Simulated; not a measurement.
**Cs2TiCl6 (Fm-3m): single point from an input typed as a dict**

Wanted for Cs2TiCl6 (Fm-3m): a single point from an input typed as a dict.

All numbers are computed with an electronic-structure code, driven from Python. Level of theory: DFT PBE, plane waves, PAW.

## 1. Starting point

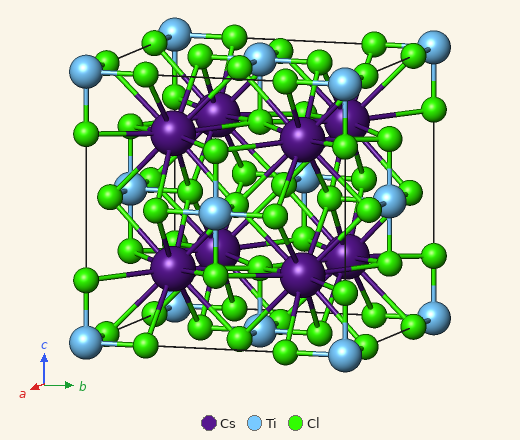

The starting structure, viewed slightly off an axis; caesium purple, titanium blue, chlorine green. The cell is the conventional one. Atoms on cell faces are repeated.

No structure file is read: the coordinates are typed or built in the script.

## 2. Script

Input file cs2ticl6_deck.py:

```python
"""Single point of Cs2TiCl6 through the engine session."""

import warnings

import dft as az
import numpy as np

warnings.simplefilter("ignore", az.DeckWarning)

deck = {
    "crystal": {
        "lattice": [[0.0, 5.1095, 5.1095], [5.1095, 0.0, 5.1095], [5.1095, 5.1095, 0.0]],
        "atoms": [
            {"symbol": "Cs", "position": [0.25, 0.25, 0.25]},
            {"symbol": "Cs", "position": [0.75, 0.75, 0.75]},
            {"symbol": "Ti", "position": [0.0, 0.0, 0.0]},
            {"symbol": "Cl", "position": [0.77, 0.23, 0.23]},
            {"symbol": "Cl", "position": [0.23, 0.77, 0.23]},
            {"symbol": "Cl", "position": [0.23, 0.77, 0.77]},
            {"symbol": "Cl", "position": [0.77, 0.23, 0.77]},
            {"symbol": "Cl", "position": [0.23, 0.23, 0.77]},
            {"symbol": "Cl", "position": [0.77, 0.77, 0.23]},
        ],
    },
    "kpoints": {"mp_grid": {"grid": [3, 3, 3]}},
    "hamiltonian": {"xc": "pbe"},
    "scf": {"occupations": {"method": "fixed"}},
    "basis": {"ecutwfc": "18 Ha"},
    "output": {"stress": True, "eigenvalues": True},
}

out = az.Session.from_dict(deck).plan(threads=1).execute()
data = out.report

print(f"free energy      {data['free_energy_ev']:.5f} eV")
print(f"per atom         {data['free_energy_ev'] / len(out.lattice.sites):.5f} eV")
print(f"SCF iterations   {data['n_iterations']}  (converged: {data['converged']})")

# the stress is positive in compression
sigma = data["stress_gpa"]
voigt = [sigma[0][0], sigma[1][1], sigma[2][2], sigma[1][2], sigma[0][2], sigma[0][1]]
print("stress xx yy zz yz xz xy (GPa, compression positive):", " ".join(f"{s:.3f}" for s in voigt))
print("P =", round(10 * float(np.mean(voigt[:3])), 2), "kbar")

gap = None if "band_edges_ev" not in data else data["band_edges_ev"][1] - data["band_edges_ev"][0]
print("gap on the k mesh:", "withheld (metal, or smearing too wide to tell)" if gap is None else f"{gap:.3f} eV")
print("lowest empty less highest filled band, by band count:", round(data["gap_by_band_count_ev"], 3), "eV")
```

## 3. The calls as engine input

The package turns the script's settings into the engine's input:

```yaml
crystal:
  lattice:
    - [0.0, 5.1095, 5.1095]
    - [5.1095, 0.0, 5.1095]
    - [5.1095, 5.1095, 0.0]
  atoms:
    - { symbol: Cs, position: [0.25, 0.25, 0.25] }
    - { symbol: Cs, position: [0.75, 0.75, 0.75] }
    - { symbol: Ti, position: [0.0, 0.0, 0.0] }
    - { symbol: Cl, position: [0.77, 0.23, 0.23] }
    - { symbol: Cl, position: [0.23, 0.77, 0.23] }
    - { symbol: Cl, position: [0.23, 0.77, 0.77] }
    - { symbol: Cl, position: [0.77, 0.23, 0.77] }
    - { symbol: Cl, position: [0.23, 0.23, 0.77] }
    - { symbol: Cl, position: [0.77, 0.77, 0.23] }
kpoints:
  mp_grid:
    grid: [3, 3, 3]
hamiltonian:
  xc: pbe
scf:
  occupations:
    method: fixed
basis:
  ecutwfc: "18 Ha"
output:
  stress: true
  eigenvalues: true
```

## 4. Launch

The run is started by

```sh
> python cs2ticl6_deck.py
```

What it wrote:

```text
free energy      -20334.86814 eV
per atom         -2259.42979 eV
SCF iterations   6  (converged: True)
stress xx yy zz yz xz xy (GPa, compression positive): 1.572 1.572 1.572 -0.000 0.000 0.000
P = 15.72 kbar
gap on the k mesh: 2.273 eV
lowest empty less highest filled band, by band count: 2.273 eV
```

Wall time 3.9 s (1 thread of Arm Neoverse V2, shared host); peak memory 0.56 GiB.

Lines on the test bed's own set-up are left out of the output.

## 5. Size and end state of the run

The report of the run holds:

```
                                                                  item         value
                                                     SCF cycles in all             6
                                                       k-points solved             4
                                                           plane waves          6615
                                                                 bands            45
                                                     valence electrons            72
                                                      free energy (eV)  -20334.86814
                                                      Fermi level (eV)         2.441
lowest empty less highest filled level on the mesh, by band count (eV)         2.273
                              pressure (GPa; positive when compressed)          1.57
```

## 6. Summary of results

```
       quantity                                value
    free energy  -20334.8681 eV (-2259.4298 eV/atom)
gap on the mesh                              2.27 eV
       pressure                             1.57 GPa
```

In words: On the mesh the gap is 2.27 eV; the true edges may lie between its points. No spin-orbit coupling was included, so the levels of the heavy atoms aren't split. The pressure of 1.6 GPa means that the cell would grow if relaxed at this level. Reading the output:
- Spin is left out of this run.
- Along an axis with an odd division the mesh misses the point at one half; a gap read on a finite mesh is an upper bound on this functional's gap.
- Gaps and levels are Kohn-Sham values on a finite set of k-points, without spin-orbit coupling.
